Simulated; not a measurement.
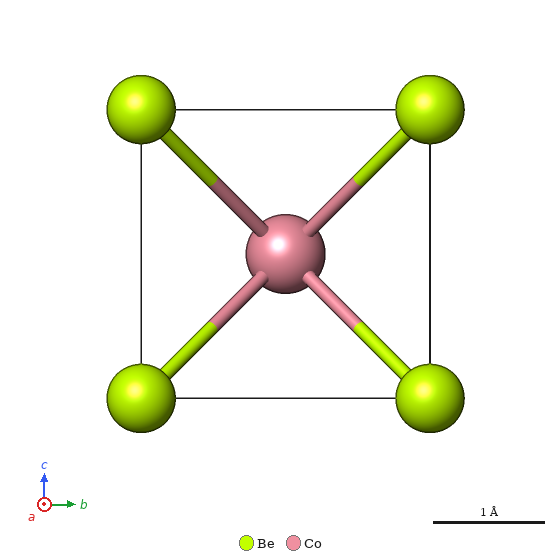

The image is a ball-and-stick drawing of a crystal, viewed along the a axis. Thin lines show the conventional unit cell, with boundary atoms drawn in all their periodic places.

Size of the cell: a = 2.61 Å, b = 2.61 Å, c = 2.61 Å, α = 90.00°, β = 90.00°, γ = 90.00°.

Bonding distances used: Be–Co up to 2.53 Å (cut-off distances).

The composition is BeCo.

### Which atoms are bonded to Co?

Eight Be in a cubic arrangement at about 2.3 Å. Some metal-metal contacts may not be counted.

### Does the bonding give isolated units, chains, sheets or a framework?

The bonds build a three-dimensional framework.

The structure was taken from a structure as deposited in the Crystallography Open Database. Earlier steps of the study may have refined or changed the cell and positions. The program was used for an electronic-structure calculation on it.

Time and hardware: the run behind this (4 atoms in its input) took 6.6 s (wall time) on 2 threads of Arm Neoverse V2, with a peak memory of 0.38 GiB. The host was shared with other jobs. The program was a development build.
